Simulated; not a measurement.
## CdAu (space group Pmma, No. 51): the states at the Fermi level

```
CELL_PARAMETERS angstrom
4.76450 0.00000 0.00000
0.00000 3.15400 0.00000
0.00000 0.00000 4.86440
ATOMIC_POSITIONS crystal
Cd 0.25000 0.00000 0.31200
Cd 0.75000 0.00000 0.68800
Au 0.25000 0.50000 0.81200
Au 0.75000 0.50000 0.18800
```

Theory: DFT PBE, spin-orbit coupling, plane waves, PAW; levels and slopes on a dense k mesh at the converged density. Non-magnetic. With an inversion centre and no moment every band is doubly degenerate; a pair is shown and named once. The levels come from a k mesh of 12×18×12 points. The geometry was not relaxed (residual pressure 6 GPa).

## 1. The sheets

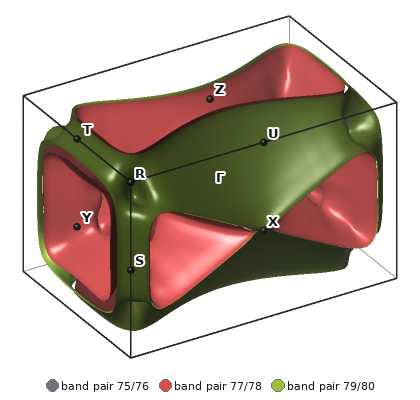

Fermi surface of this crystal. Each colour is one band. The brighter face of a sheet looks towards empty states.

**Describe the Fermi surface sheet by sheet.**

Three doubly degenerate bands cross the Fermi level; this is a three-dimensional metal.

Band pair 75/76: two hole pockets on the Y–Γ line, no more than about three mesh steps wide (each 0.07 % of the zone).
Band pair 77/78: an open network that joins neighbouring zones in all directions (the band is filled at Γ, X, U, S, T and R and empty at Z and Y).
Band pair 79/80: one electron pocket centred at Γ, no more than about three mesh steps wide (0.16 % of the zone) and a multiply connected open sheet, with filled and empty regions both running through the repeated zones in all directions (the band is filled at Γ, X, U, S, T and R and empty at Z and Y).

## 2. Speeds

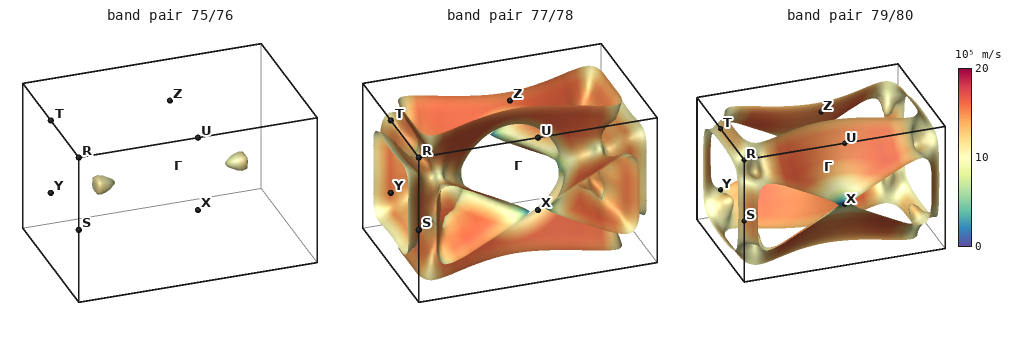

Fermi surface of this crystal, coloured by the Fermi speed.

**Give the range and mean of the Fermi speed for each band.**

Band pair 75/76: 9.2 to 12 × 10⁵ m/s over most of the sheet, 11 × 10⁵ m/s on average over states. Band pair 77/78: 8.9 to 16 × 10⁵ m/s over most of the sheet, 13 × 10⁵ m/s on average over states. Band pair 79/80: 5.6 to 16 × 10⁵ m/s over most of the sheet, 12 × 10⁵ m/s on average over states.

**Which of these bands adds most to the density of states at the Fermi level?**

Band pair 77/78, with 0.64 of 1.1 states/eV per cell.

## 3. Cuts and bands

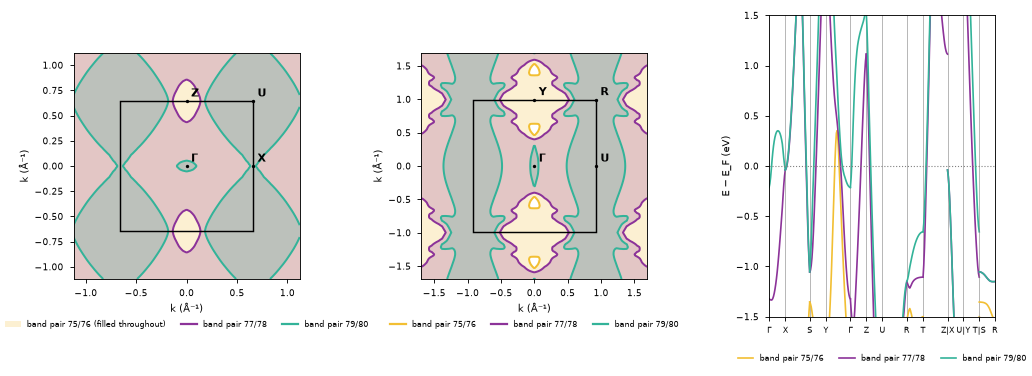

This crystal: cuts through the Fermi surface in the plane through Γ, X and Z and the plane through Γ, U and Y, filled states shaded, and the bands that cross the Fermi level.

**Give each band's level at the labelled points, in eV from the Fermi level.**

```csv
band,Γ,X,Z,U,Y,S
band pair 75/76,below,below,below,below,below,−1.35
band pair 77/78,−1.32,−0.04,+1.11,below,above,−1.05
band pair 79/80,−0.21,−0.04,above,below,above,−1.05
```

Negative values are filled states; "above" and "below" lie outside the plotted window.

The mesh is coarse (steps of 0.11 Å⁻¹). Necks and pockets thinner than about two mesh steps aren't resolved, so separate pockets may in truth be joined.

The run (self-consistency and the dense mesh) took 17 min on 1 thread of Arm Neoverse V2, with other jobs on the host, peak memory 2.6 GiB.
